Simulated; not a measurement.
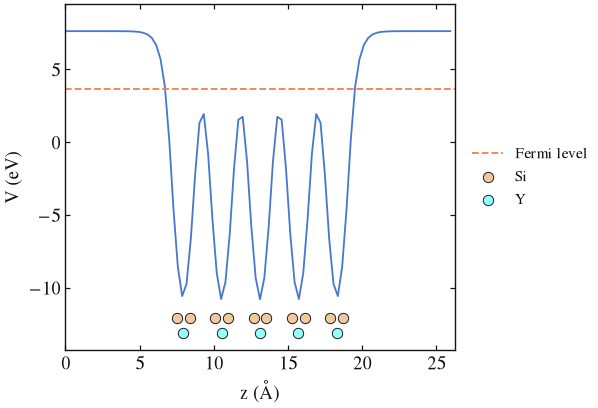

Plane-averaged electrostatic potential energy of an electron across the slab; circles at the bottom mark the heights of the atoms.

Input of the run:

```
crystal:
  lattice:
    - [4.0339531674, 0.0, 0.0]
    - [-2.0169765837, 5.2064607268, 0.0]
    - [0.0, 0.0, 26.2246480026]
  atoms:
    - { symbol: Si, position: [0.4375972777, 0.8751945555, 0.2859904926] }
    - { symbol: "Y", position: [0.7251167333, 0.4502334666, 0.3024527624] }
    - { symbol: Si, position: [0.0126361888, 0.0252723777, 0.3189150322] }
    - { symbol: Si, position: [0.162714011, 0.325428022, 0.3847641114] }
    - { symbol: "Y", position: [0.4502334666, 0.9004669331, 0.4012263812] }
    - { symbol: Si, position: [0.7377529221, 0.4755058442, 0.417688651] }
    - { symbol: Si, position: [0.8878307443, 0.7756614886, 0.4835377302] }
    - { symbol: "Y", position: [0.1753501998, 0.3507003997, 0.5] }
    - { symbol: Si, position: [0.4628696554, 0.9257393108, 0.5164622698] }
    - { symbol: Si, position: [0.6129474776, 0.2258949551, 0.582311349] }
    - { symbol: "Y", position: [0.9004669331, 0.8009338662, 0.5987736188] }
    - { symbol: Si, position: [0.1879863887, 0.3759727773, 0.6152358886] }
    - { symbol: Si, position: [0.3380642108, 0.6761284217, 0.6810849678] }
    - { symbol: "Y", position: [0.6255836664, 0.2511673328, 0.6975472376] }
    - { symbol: Si, position: [0.9131031219, 0.8262062439, 0.7140095074] }
basis:
  ecutwfc: 420
kpoints:
  mp_grid: { grid: [9, 7, 1] }
hamiltonian:
  xc: lda
scf:
  occupations: { method: gaussian, width: 0.1 }
output:
  forces: true
  stress: true
  eigenvalues: true
  write_density: true
  write_potential: true
  elf: true
  volumetric_format: npy
efield:
  axis: 3
  dipole_correction: true
  ramp_width: 0.04
```

Command:
```bash
dft run input.yaml --threads 4 --pin off --max-ram 8192MiB --backend cpu --events-out ev --progress --plain --runs-dir out
```

Read off the work function of each face.

The work function is 3.97 eV, the same on both faces. The two vacuum levels agree, so the slab has no net dipole along its normal.

How thick are slab and vacuum?

The outermost atoms are 11.2 Å apart, which leaves 15.0 Å of vacuum in a cell 26.2 Å high.

The atoms aren't at rest in this cell (largest force 1.0 eV/Å), so the relaxed material can differ.

The LDA single point behind this (15 atoms in its input) needed 29 s of wall time on 4 threads of Intel Xeon Platinum 8488C (Sapphire Rapids), with a peak memory of 1.6 GiB. The host was shared, and the program was a development build.
